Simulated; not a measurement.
Given this structure:

```cif
data_structure
_symmetry_space_group_name_H-M 'P 1'
_symmetry_Int_Tables_number 1
_cell_length_a 3.1497
_cell_length_b 3.1497
_cell_length_c 8.4745
_cell_angle_alpha 90.000
_cell_angle_beta 90.000
_cell_angle_gamma 90.000
_cell_volume 84.07
loop_
_atom_site_label
_atom_site_type_symbol
_atom_site_fract_x
_atom_site_fract_y
_atom_site_fract_z
_atom_site_occupancy
Al1 Al 0.50000 0.50000 0.15936 1
Al2 Al 0.00000 0.00000 0.34064 1
Ru1 Ru 0.00000 0.00000 0.00000 1
Al3 Al 0.00000 0.00000 0.65936 1
Al4 Al 0.50000 0.50000 0.84064 1
Ru2 Ru 0.50000 0.50000 0.50000 1
```

**Give a crystallographic description of this input.**

The structure is one of Al₂Ru. It is body-centred tetragonal, space group I4/mmm (No. 139). One cell contains 4 Al, 2 Ru, 6 atoms in all. Counting contacts within bonding distance, the coordination numbers are Al 10 and Ru 10. Some metal-metal contacts may not be counted.

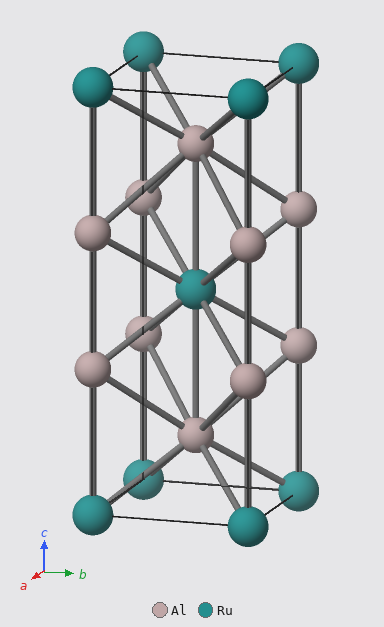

Crystal structure, ball-and-stick style, seen slightly off an axis. The lines enclose the conventional unit cell; boundary atoms appear with their images. Colours: aluminium light grey, ruthenium teal.

It goes back to a structure based on an entry of the Materials Project. Earlier steps of the study, as a rule a relaxation of our own, may have changed the cell and positions, so they can lie some per cent off the listed ones. A calculation with the program used it as input.

Cost: a run of the PBE single point behind this (3 atoms in its input) took 5.9 s (wall time) on 2 threads of Intel Xeon 6975P-C (Granite Rapids), with a peak memory of 0.58 GiB. Launch command: `dft run input.yaml --threads 2 --pin off --max-ram 5120MiB --backend cpu --events-out ev --progress --plain --runs-dir out`. The host was shared with other jobs. The program was a development build.
